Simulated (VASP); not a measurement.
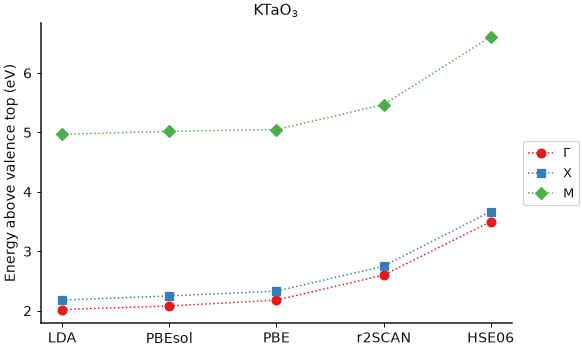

Lowest conduction level at each named k point, counted from the valence-band top at R, by several methods on one cell of cubic perovskite-type KTaO3, space group Pm-3m (No. 221), 5 atoms in the cell; cubic a = 3.989 Å. All runs are without spin-orbit coupling and carry no moments. The cell is at 6 GPa in PBE.

| method | program | Γ (eV) | X (eV) | M (eV) |
| --- | --- | --- | --- | --- |
| LDA | VASP | 2.02 | 2.18 | 4.97 |
| PBEsol | VASP | 2.08 | 2.25 | 5.02 |
| PBE | VASP | 2.18 | 2.33 | 5.05 |
| r2SCAN | VASP | 2.60 | 2.75 | 5.47 |
| HSE06 | VASP | 3.50 | 3.67 | 6.61 |

> Estimate the PBE0 values. It was run as: PBE0, VASP PAW PBE potentials, release 64 (K_sv, Ta_pv, O), 4×4×4 k mesh, 520 eV cutoff, Gaussian smearing of 0.03 eV (VASP).

PBE0 keeps the long-range exact exchange that HSE06 screens off, so it lies above HSE06, here by 0.73 eV at Γ. PBE0 gives 4.23 eV at Γ, 4.40 eV at X and 7.37 eV at M, which is +2.05 eV from PBE at Γ.

> Does PBE0 shift these levels rigidly from PBE?

The shifts are +2.05 eV at Γ, +2.07 eV at X and +2.32 eV at M, and at points that aren't plotted +2.50 eV (R): over the named points that both runs hold, a spread of 0.45 eV on a mean of 2.24 eV, so one shift describes them only roughly.

> How do the methods rank at Γ?

From low to high: LDA 2.02, PBEsol 2.08, PBE 2.18, r2SCAN 2.60, HSE06 3.50, PBE0 4.23 eV. Too close to rank are LDA against PBEsol (different potentials and cutoffs).

Settings. LDA: VASP PAW LDA potentials, release 64 (K_sv, Ta_pv, O), 8×8×8 k mesh, 520 eV cutoff, Gaussian smearing of 0.03 eV (VASP 6.6.1). PBEsol: VASP PAW PBE potentials, release 64 (K_sv, Ta_pv, O), 8×8×8 k mesh, 600 eV cutoff, Gaussian smearing of 0.03 eV (VASP 6.6.1). PBE: VASP PAW PBE potentials, release 64 (K_sv, Ta_pv, O), 8×8×8 k mesh, 520 eV cutoff, Gaussian smearing of 0.03 eV (VASP 6.6.1). r2SCAN: VASP PAW PBE potentials, release 64 (K_sv, Ta_pv, O), 8×8×8 k mesh, 520 eV cutoff, Gaussian smearing of 0.03 eV (VASP). HSE06: VASP PAW PBE potentials, release 64 (K_sv, Ta_pv, O), 4×4×4 k mesh, 520 eV cutoff, Gaussian smearing of 0.03 eV (VASP 6.6.1).

These are six of the 8 methods that were run on this cell. Spin-orbit coupling is left out, which matters for Ta. LDA, GGA and most meta-GGA functionals understate gaps. PBEsol, r2SCAN, HSE06 and PBE0: the PAW data sets were made with another functional. HSE06 and PBE0: the k mesh is thin for exact exchange.

Wall time of the runs with 5 atoms in the input: PBEsol cell relaxation, 21 s on 2 MPI ranks; LDA band structure, 61 s on 2 MPI ranks; PBE band structure, 64 s on 2 MPI ranks; r2SCAN band structure, 3 min on 2 MPI ranks; HSE06 band structure, 4.3 min on 4 MPI ranks; PBE0 band structure, 4.9 min on 4 MPI ranks. They ran on various AMD EPYC and Intel Xeon processors. Launch command of the longest: `mpirun -np 4 vasp_std > vasp.out`. Each time covers all that its run computed. The hosts were shared with other jobs, which can slow a run.
